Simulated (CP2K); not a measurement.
## CaSi$_{2}$: 6 runs along one coordinate

System: CaSi$_{2}$ (R-3m, 3 atoms in the cell).
Method: Kohn-Sham DFT of a periodic cell, PBE, GTH-PBE with UZH-TZVP basis, no spin polarisation (CP2K 2026.2).

The 6 runs differ only in the geometry, by an even scaling of the cell at fixed fractional positions. The structure derives from a Materials Project entry.

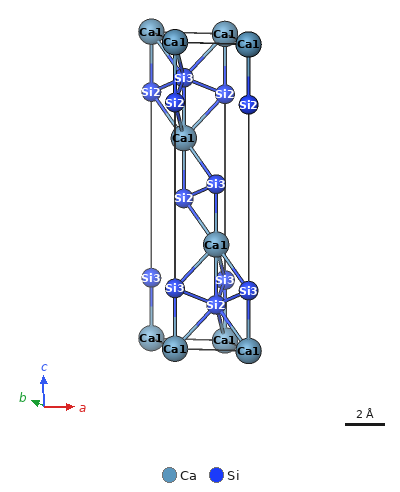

Figure 1. The structure of run 4 (ball-and-stick view of the cell 3 times as large as that of the calculation, set on its symmetry axes, seen slightly off an axis; atoms are numbered from 1 in the order of the input).

**Input of run 4**
```
&GLOBAL
  PROJECT casi2_eos
  RUN_TYPE ENERGY_FORCE
  PRINT_LEVEL LOW
&END GLOBAL
&FORCE_EVAL
  METHOD QS
  STRESS_TENSOR ANALYTICAL
  &DFT
    BASIS_SET_FILE_NAME BASIS_MOLOPT_UZH
    POTENTIAL_FILE_NAME POTENTIAL_UZH
    WFN_RESTART_FILE_NAME previous-RESTART.kp
    &MGRID
      CUTOFF 450
      REL_CUTOFF 60
      NGRIDS 4
    &END MGRID
    &QS
      METHOD GPW
      EPS_DEFAULT 1.0E-10
    &END QS
    &KPOINTS
      SCHEME MONKHORST-PACK 8 8 8
      GAMMA_CENTERED T
      SYMMETRY T
      SYMMETRY_BACKEND SPGLIB
    &END KPOINTS
    &SCF
      SCF_GUESS RESTART
      EPS_SCF 1.0E-6
      MAX_SCF 100
      ADDED_MOS 12
      CHOLESKY OFF
      EPS_EIGVAL 1.0E-7
      &DIAGONALIZATION ON
        ALGORITHM STANDARD
      &END DIAGONALIZATION
      &MIXING ON
        METHOD BROYDEN_MIXING
        ALPHA 0.4
        BETA 1.5
        NBUFFER 8
      &END MIXING
      &SMEAR ON
        METHOD FERMI_DIRAC
        ELECTRONIC_TEMPERATURE [K] 580.226
      &END SMEAR
    &END SCF
    &XC
      &XC_FUNCTIONAL
        &GGA_X_PBE
        &END GGA_X_PBE
        &GGA_C_PBE
        &END GGA_C_PBE
      &END XC_FUNCTIONAL
    &END XC
    &PRINT
      &KPOINTS ON
      &END KPOINTS
      &MULLIKEN ON
      &END MULLIKEN
      &MO ON
        ENERGIES T
        OCCUPATION_NUMBERS T
        &EACH
          QS_SCF 0
        &END EACH
        ADD_LAST NUMERIC
      &END MO
    &END PRINT
  &END DFT
  &SUBSYS
    &CELL
      ABC 5.7627240516 5.7627240515 5.7627240515
      ALPHA_BETA_GAMMA 39.1731042458 39.1731042459 39.1731042462
      PERIODIC XYZ
    &END CELL
    &COORD
      SCALED
      Ca  0.0000000000 0.0000000000 0.0000000000
      Si  0.1968395500 0.1968395500 0.1968395500
      Si  0.8031604500 0.8031604500 0.8031604500
    &END COORD
    &KIND Ca
      BASIS_SET TZVP-MOLOPT-PBE-GTH-q10
      POTENTIAL GTH-PBE-q10
    &END KIND
    &KIND Si
      BASIS_SET TZVP-MOLOPT-PBE-GTH-q4
      POTENTIAL GTH-PBE-q4
    &END KIND
    &PRINT
      &ATOMIC_COORDINATES ON
      &END ATOMIC_COORDINATES
      &CELL ON
      &END CELL
    &END PRINT
  &END SUBSYS
  &PRINT
    &FORCES ON
    &END FORCES
    &STRESS_TENSOR ON
    &END STRESS_TENSOR
  &END PRINT
&END FORCE_EVAL
```

Command:
```bash
OMP_NUM_THREADS=1 cp2k.psmp -i casi2_eos.inp -o casi2_eos.out
```

Lattice vectors (Å) and fractional positions of run 4:
```
   5.762724    0.000000    0.000000
   4.467500    3.640114    0.000000
   4.467500    1.589624    3.274679
Ca  0.000000  0.000000  0.000000
Si  0.196840  0.196840  0.196840
Si  0.803160  0.803160  0.803160
```

Run 2 has the same physical settings and fractional positions; its lattice vectors (Å) are:
```
   5.647439    0.000000    0.000000
   4.378126    3.567292    0.000000
   4.378126    1.557823    3.209168
```

**Results, with one run withheld**

| run | volume per atom (Å³) | free energy per atom, from the lowest run given (meV) | pressure (GPa) |
| --- | --- | --- | --- |
| 1 | 21.102 | 19.44 | 4.89 |
| 2 | 21.551 | ? | ? |
| 3 | 22.000 | 1.47 | 1.63 |
| 4 | 22.898 | 0.00 | −1.02 |
| 5 | 23.347 | 4.47 | −2.15 |
| 6 | 23.796 | 11.95 | −3.17 |

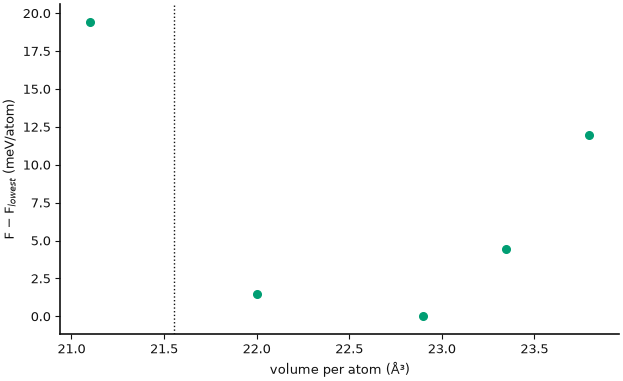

Figure 2. Free energy per atom of the runs given; the dotted line marks run 2.

Estimate the energy of run 2 from the others.

A cubic polynomial in V^(−2/3) (the Birch–Murnaghan form), fitted to the 5 runs given, misses them by under 0.01 meV per atom. With x = V^(−2/3) − 0.12512 Å⁻², it reads F = −1.1428 − 310.15 x + 6.5512e+05 x² + 4.9214e+05 x³ (meV per atom). At run 2 it gives 8.17 meV per atom, and the run itself gives 8.18. The slope of the fit gives a pressure −dF/dV of 3.18 GPa there, and the run prints 3.18 GPa. The fit has its minimum at 22.531 Å³ per atom, where V d²F/dV² gives 65.1 GPa. Cell shape and fractional positions are held, so this is the stiffness under even scaling; the relaxed bulk modulus wasn't computed.

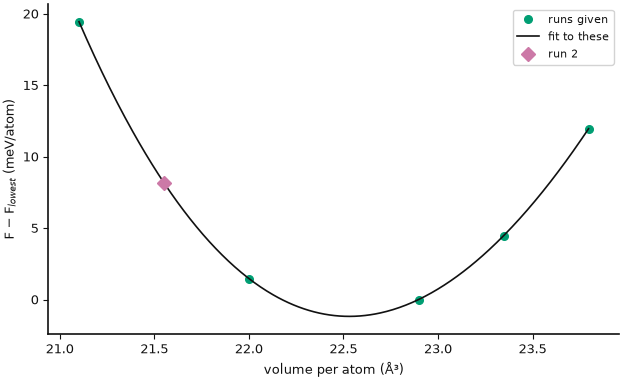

Figure 3. The fit and the withheld run.

**Some lines of the output (run 2)**
```
[...]
 CELL| Volume [angstrom^3]:                                            64.652094
 CELL_REF| Volume [angstrom^3]:                                        64.652094
                        Smear method:                                FERMI_DIRAC
  Step     Update method      Time    Convergence         Total energy    Change
  Fermi energy:                                                 0.24864620102449
  Total energy:                                               -44.64880096404277
  Total energy (extrapolated to T->0):                        -44.64867749716672
 MO| E(Fermi):            0.248646 a.u.          6.766007 eV
 MO| Band gap:            0.073983 a.u.          2.013169 eV
```

Cost: 6 timed runs behind this (PBE single point; inputs of 3 atoms) needed 74 to 91 s of wall time each (median 79 s), on one thread of Intel Xeon Platinum 8488C (Sapphire Rapids). The hosts were shared with other jobs.
